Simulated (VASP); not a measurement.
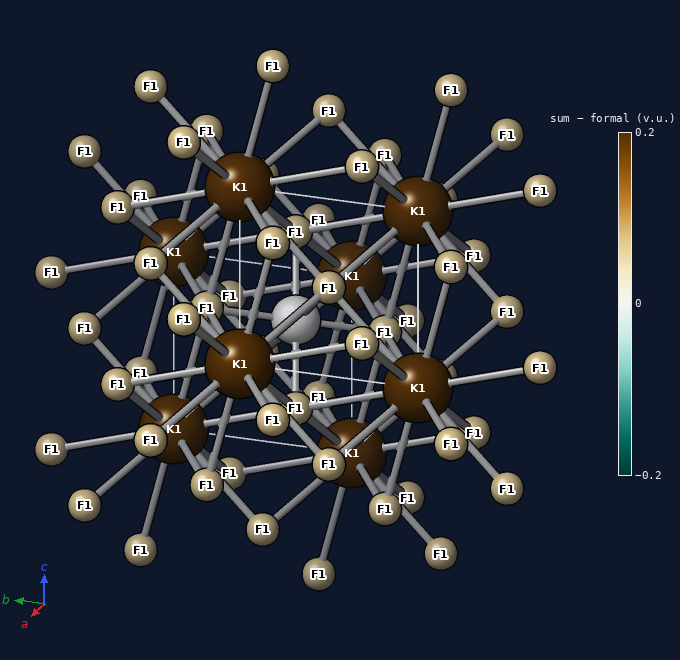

Atoms of KNiF3 in space group Pm-3m coloured by their computed bond-valence sum less the size of their formal valence (view from a free direction).

Bond valence s = exp((R0 − d)/b), R0 fitted to published crystal structures with b = 0.37 Å; R0 in Å: Ni2+–F 1.592; K+–F 1.971.

The cell is taken from an entry of the Crystallography Open Database, as set up for an electronic-structure calculation.

```yaml
crystal:
  lattice:
    - [4.00000, 0.00000, 0.00000]
    - [0.00000, 4.00000, 0.00000]
    - [0.00000, 0.00000, 4.00000]
  atoms:
    - { symbol: Ni, position: [0.50000, 0.50000, 0.50000] }
    - { symbol: K, position: [0.00000, 0.00000, 0.00000] }
    - { symbol: F, position: [0.50000, 0.00000, 0.50000] }
    - { symbol: F, position: [0.00000, 0.50000, 0.50000] }
    - { symbol: F, position: [0.50000, 0.50000, 0.00000] }
```

Site labels: Ni1 at 0.500, 0.500, 0.500; K1 at 0.000, 0.000, 0.000; F1 at 0.500, 0.000, 0.500.

Question: Which site departs most from its formal valence?

Answer: K1, whose sum is 1.19 against 1: it is overbonded, its bonds being short for the ion.

Question: Give the sums of all sites.

Answer:
| site | x, y, z | formal valence | bond-valence sum | difference |
| --- | --- | --- | --- | --- |
| Ni1 | 0.500, 0.500, 0.500 | +2 | 2.00 | 0.00 |
| K1 | 0.000, 0.000, 0.000 | +1 | 1.19 | 0.19 |
| F1 | 0.500, 0.000, 0.500 | −1 | 1.06 | 0.06 |

Question: Is the structure strained by this measure?

Answer: The global instability index (root mean square of the differences over all atoms) is 0.10 v.u.: little strain. The cell was not relaxed for this table, and a volume that is off by a few per cent shifts all sums together.

Run time: the PBE single point behind this (5 atoms in its input) needed 1.9 min of wall time on one MPI rank of AMD EPYC 7R43 (Zen 3). Launch command: `mpirun -np 1 vasp_std > vasp.out`. The host was shared with other jobs.
